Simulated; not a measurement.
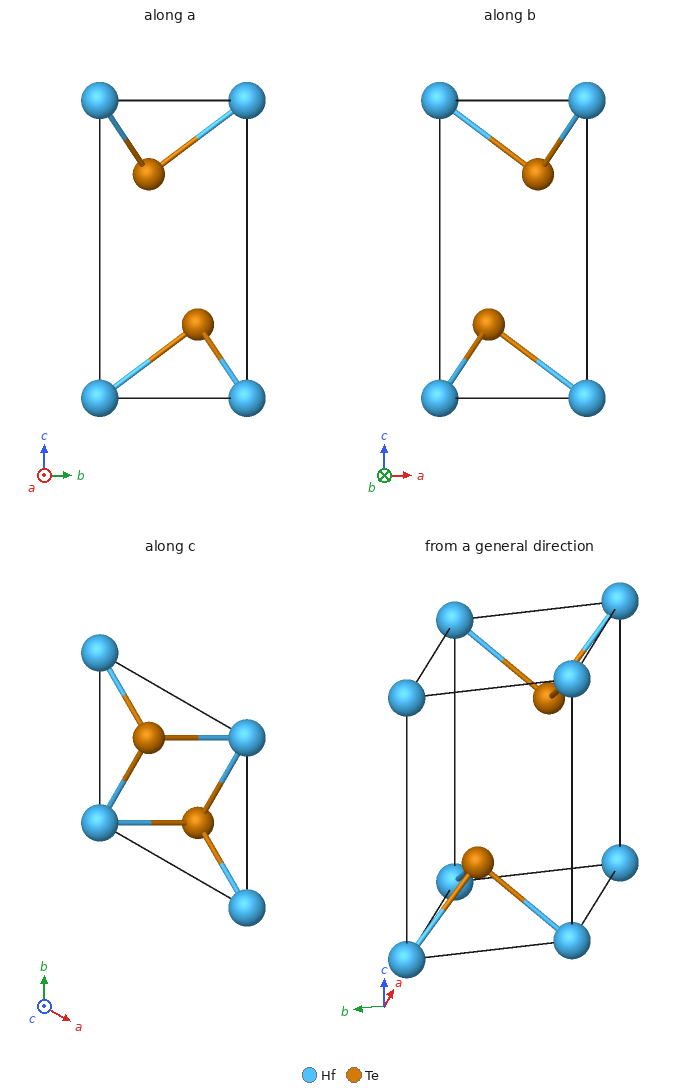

Ball-and-stick representation of a periodic structure, projected along the a axis, along the b axis, along the c axis and from a general direction. Atoms at the boundary of the conventional unit cell (the box) are drawn once for each face, edge or corner they touch.

**Formula?**

HfTe₂. The cell holds 1 Hf, 2 Te, counting shared atoms by their share.

**What are the crystal system and the lattice centring?**

Primitive hexagonal lattice; the crystal system is trigonal.

**Which of the 230 space groups is it?**

P-3m1 (No. 164), with Hf on 1a and Te on 2d.

**Identify the structure type.**

Cadmium iodide (CdI₂, 1T) type.

**What are the neighbours of Te?**

Three Hf in a trigonal pyramidal arrangement.

Starting structure: a structure listed in the Materials Project. Relaxation method: unnamed code, DFT r2SCAN, scalar-relativistic, plane waves, PAW.

The r2SCAN cell relaxation behind this (3 atoms in its input) needed 2.3 min of wall time on 2 threads of Arm Neoverse V1, with a peak memory of 0.8 GiB. The host was shared with other jobs. The program was a development build.
